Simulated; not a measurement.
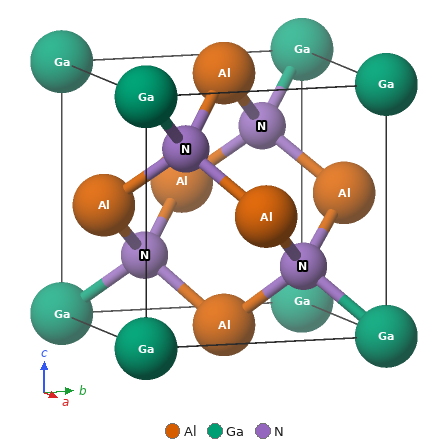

System: Al₃GaN₄, space group P-43m (No. 215). The picture shows the conventional cell.

Input file:
```
crystal:
  lattice:
    - [4.349907219, 0.0, 0.0]
    - [0.0, 4.349907219, 0.0]
    - [0.0, 0.0, 4.349907219]
  atoms:
    - { symbol: Al, position: [0.5, 0.5, 0.0] }
    - { symbol: Al, position: [0.5, 0.0, 0.5] }
    - { symbol: Al, position: [0.0, 0.5, 0.5] }
    - { symbol: Ga, position: [0.0, 0.0, 0.0] }
    - { symbol: "N", position: [0.7448753428, 0.7448753428, 0.2551246572] }
    - { symbol: "N", position: [0.7448753428, 0.2551246572, 0.7448753428] }
    - { symbol: "N", position: [0.2551246572, 0.7448753428, 0.7448753428] }
    - { symbol: "N", position: [0.2551246572, 0.2551246572, 0.2551246572] }
basis:
  ecutwfc: 420
kpoints:
  mp_grid: { grid: [6, 6, 6] }
hamiltonian:
  xc: lda
scf:
  occupations: { method: fixed }
output:
  eigenvalues: true
phonons:
  method: dfpt
  dielectric: true
  rigid_motions: translations
  eigenvectors: true
```

Run as:
```bash
dft run input.yaml --threads 2 --pin off --max-ram 6144MiB --backend cpu --events-out ev --progress --plain --runs-dir out
```

Calculation: harmonic phonon frequencies at the zone centre with atoms at rest in the given cell, without the long-range term of polar modes, the three translations left out, imaginary frequencies are negative; plane waves with PAW datasets, Γ-centred k mesh. Level: LDA, no spin polarisation.

wave cutoff 420 eV; k mesh 6×6×6; occupations fixed; pressure 3 GPa; phonon method linear response.

What does the calculation give for the zone-centre optical phonon frequencies (the three acoustic modes are left out)?

No frequency is imaginary, so the structure is stable to these displacements (zone-boundary modes weren't tested here). The highest mode lies at 728.4 cm⁻¹ (without the field of polar modes). The optical modes lie at 248.8 (×3), 334.8 (×3), 535.1 (×3), 635.3 (×3), 686.8 (×3), 688.3 (×3), 714.0, 728.4 (×2) cm⁻¹.

```csv
frequency (cm⁻¹)
248.8
248.8
248.8
334.8
334.8
334.8
535.1
535.1
535.1
635.3
635.3
635.3
686.8
686.8
686.8
688.3
688.3
688.3
714.0
728.4
728.4
```

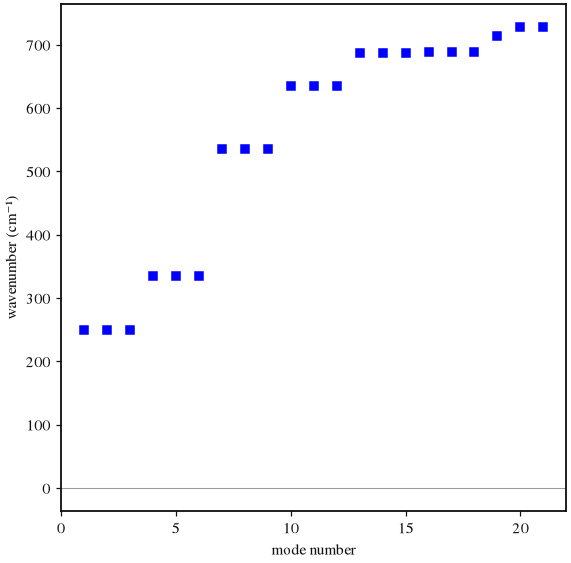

The LDA phonon run behind this needed 91 s (wall time) on 2 threads of virtual AMD Turin (Zen 5), with a peak memory of 1.3 GiB. The host was shared, so the time is rough. The program was a development build.
